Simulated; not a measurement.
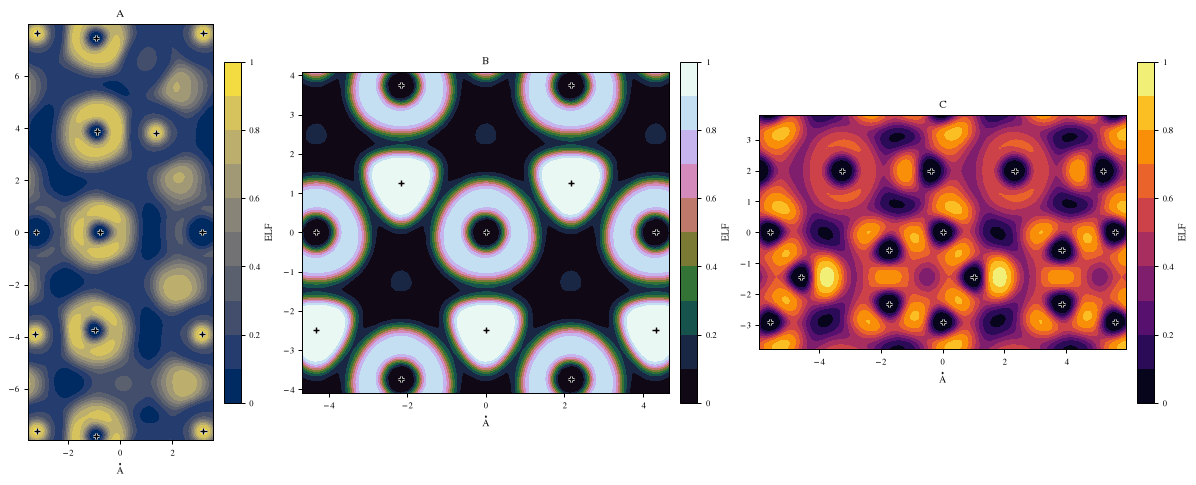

The electron localisation function of 3 systems, each on a plane through atoms (crosses mark nuclei in the plane).

Theory: DFT PBEsol, scalar-relativistic, plane waves, PAW.

System 1: Cu4SnS4, the (110) plane of the conventional cell. Space group Pnma; a cell that goes back to a database of computed crystals (as listed there, or changed since), not necessarily the ambient phase; computed without spin polarisation.

System 2: BaH2, the (001) plane of the conventional cell. Space group P6₃/mmc; a structure from a database of computed crystals, not necessarily the ambient phase; changed on purpose from its base cell (volume × 0.94, shape and atoms relaxed); computed pressure about 2 GPa in this cell.

System 3: B, the (100) plane of the conventional cell. Space group Pnnm; a cell that goes back to a database of computed crystals (as listed there, or changed since), not necessarily the ambient phase.

```
B
1.0
     5.02270    0.00000    0.00000
     0.00000    5.58818    0.00000
     0.00000    0.00000    6.87831
B
28
Cartesian
  3.2785 5.0731 1.9948
  1.7442 0.5151 1.9948
  0.7672 3.3092 1.4443
  4.2555 2.2790 1.4443
  1.7442 0.5151 4.8835
  3.2785 5.0731 4.8835
  4.2555 2.2790 5.4340
  0.7672 3.3092 5.4340
  0.7443 4.3116 0.0000
  4.2784 1.2766 0.0000
  3.2556 4.0707 3.4392
  1.7671 1.5175 3.4392
  4.1965 5.5410 3.4392
  0.8262 0.0472 3.4392
  1.6852 2.8413 0.0000
  3.3375 2.7469 0.0000
  1.7068 4.3659 2.5732
  3.3159 1.2223 2.5732
  4.2182 4.0164 0.8660
  0.8045 1.5718 0.8660
  3.3159 1.2223 4.3051
  1.7068 4.3659 4.3051
  0.8045 1.5718 6.0123
  4.2182 4.0164 6.0123
  0.8568 2.9189 3.4392
  4.1659 2.6693 3.4392
  3.3682 5.4634 0.0000
  1.6545 0.1248 0.0000
```

**Match each panel to its system.**

Panel A is system 1, Cu4SnS4: the plane holds Cu, Sn and S. Sn–S (2.47 Å): the ELF peaks at about 0.85 in the valence shell of S, 0.8 Å from its nucleus, and is about 0.55 at the midpoint. Panel B is system 2, BaH2: the plane holds Ba and H. Ba–H (2.49 Å): the ELF climbs to about 1 towards the hydrogen (a hydride-like H with a filled shell, bound largely ionically). Panel C is system 3, B: the plane holds B. B–B (1.76 Å): the ELF peaks at about 0.80 between the atoms.

Wall-clock times: PBEsol fixed-volume relaxation (6 atoms), 20 s on 2 threads of Intel Xeon at 2.5 GHz (Skylake/Cascade Lake); PBEsol cell relaxation (28 atoms), 68 s on 8 threads of Arm Neoverse V1; PBEsol single point (36 atoms), 19 min on 8 threads of Intel Xeon at 2.5 GHz (Skylake/Cascade Lake). Launch command of the longest: `dft run input.yaml --threads 8 --pin off --max-ram 22528MiB --backend cpu --events-out ev --progress --plain --runs-dir out`. The times give a sense of scale, and aren't a controlled comparison. The hosts were shared with other jobs. The program was a development build.
